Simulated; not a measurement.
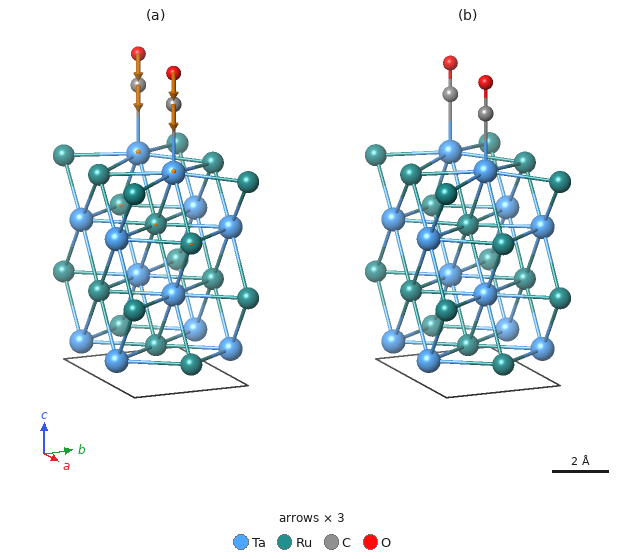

The structure of a slab of composition Ta4Ru4CO (cut from the Pm-3m phase) before (left) and after (right) a constrained relaxation, at one scale. The orange arrows give the displacements, magnified 3 times.

The picture is a ball-and-stick view of the 2 × 1 repeat of the cell, outlined in the plane, without the vacuum, seen slightly off an axis.

Case: CO put at a top Ta site. The slab is the (1 1 0) face of TaRu with CO on it. 4 atoms are held fixed.

All numbers below come from an electronic-structure code, DFT PBEsol, scalar-relativistic, plane waves, PAW.

The input:
```yaml
crystal:
  lattice:
    - [3.1398067976, 0.0, 0.0]
    - [0.0, 4.4403573564, 0.0]
    - [0.0, 0.0, 26.8105360345]
  atoms:
    - { symbol: Ta, position: [0.5, 0.0, 0.3170395396] }
    - { symbol: Ru, position: [0.0, 0.5, 0.3170395396] }
    - { symbol: Ta, position: [0.5, 0.5, 0.3998494721] }
    - { symbol: Ru, position: [0.0, 0.0, 0.3998494721] }
    - { symbol: Ta, position: [0.5, 0.0, 0.4842873723] }
    - { symbol: Ru, position: [0.0, 0.5, 0.4833768077] }
    - { symbol: Ta, position: [0.5, 0.5, 0.5672183977] }
    - { symbol: Ru, position: [0.0, 0.0, 0.5594640156] }
    - { symbol: C, position: [0.5, 0.5, 0.6612112965] }
    - { symbol: O, position: [0.5, 0.5, 0.7041048813] }
basis:
  ecutwfc: 420
kpoints:
  mp_grid: { grid: [9, 7, 1] }
hamiltonian:
  xc: pbesol
scf:
  occupations: { method: gaussian, width: 0.1 }
output:
  forces: true
  eigenvalues: true
  write_density: true
  write_potential: true
  elf: true
  volumetric_format: npy
relax:
  adjacent_minimum: "off"
  f_tol: 0.03
  max_steps: 70
  constraints: [{ sites: [0, 1, 2, 3] }]
efield:
  axis: 3
  dipole_correction: true
  ramp_width: 0.04
```

Command:
```bash
dft run input.yaml --threads 2 --pin off --max-ram 5120MiB --backend cpu --events-out ev --progress --plain --runs-dir out
```

### What changed between the two?

Over 4 accepted moves (5 points after the start) the energy falls by 0.579 eV per cell of the calculation. The largest force component left free by the constraints goes from 2.4 to 0.011 eV/Å. 1 step only repeated the SCF at the same geometry. The largest moves, 0.34 Å, are those of C9 and O10. O10 goes along the normal (−c). Largest moves by element: O 0.34 Å, C 0.34 Å, Ta 0.06 Å, Ru 0.03 Å. The cell doesn't change. Near-neighbour distances that change, for instance: Ta7–C9 2.520 → 2.123 Å, Ru6–Ta7 2.742 → 2.811 Å, Ta5–Ta7 3.142 → 3.175 Å, Ta3–Ru6 2.735 → 2.713 Å. Bond angles that change, for instance: Ta7–Ru8–Ta7 171.3° → 169.1°. Cost: 2.9 min on 2 threads of Intel(R) Xeon(R) Platinum 8259CL CPU @ 2.50GHz (Skylake/Cascade Lake), with other jobs on the host, peak memory 0.98 GiB.

Limits of the set-up: the periodic images lie only 3.1 Å apart, so the values are limited by the cell's size.
